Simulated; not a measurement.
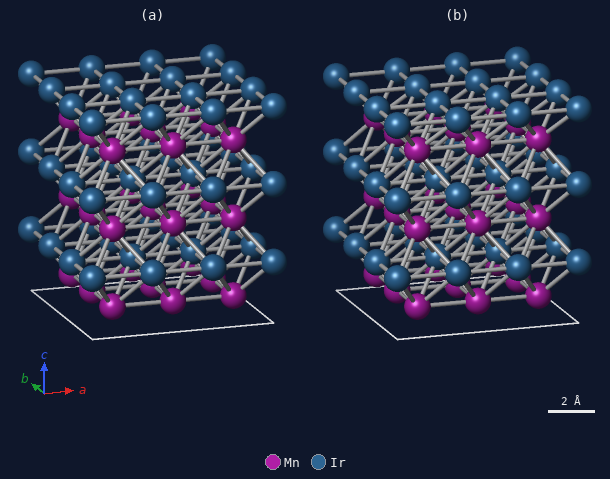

The structure of a slab of composition MnIr (cut from the P4/mmm phase) before (left) and after (right) a constrained relaxation, at one scale.

Style: ball-and-stick. Shown: the 3 × 3 repeat of the cell, outlined in the plane, without the vacuum, slightly off an axis.

Case: clean slab, lower half held. The slab is the (0 0 1) face of MnIr. 3 atoms are held fixed.

The calculation used DFT PBE, scalar-relativistic, plane waves, PAW. (plane-wave cutoff 420 eV; k-point mesh 10 × 10 × 1; occupations gaussian; smearing width 0.1 eV; collinear spin; dipole correction; atoms relaxed in a fixed cell; force threshold 0.03 eV/Å; at most 70 steps)

Q: Describe what moved and what it gained.

A: After 2 accepted moves (3 points after the start) the energy has fallen by 82.6 meV per cell of the calculation. Largest force component left free by the constraints: 1.1 eV/Å at the start, 0.019 eV/Å at the end. 1 step only repeated the SCF at the same geometry. The largest move is that of an Ir atom, 0.12 Å along the normal (−c). By element the largest moves are Ir 0.12 Å, Mn 0.04 Å. The cell doesn't change. Near-neighbour distances that change, for instance: Ir–Mn 2.641 → 2.538 Å, Ir–Mn 2.641 → 2.677 Å, Ir–Mn 2.641 → 2.634 Å. Cost: 2.4 min on 2 threads of Arm Neoverse V1, with other jobs on the host, peak memory 0.73 GiB.
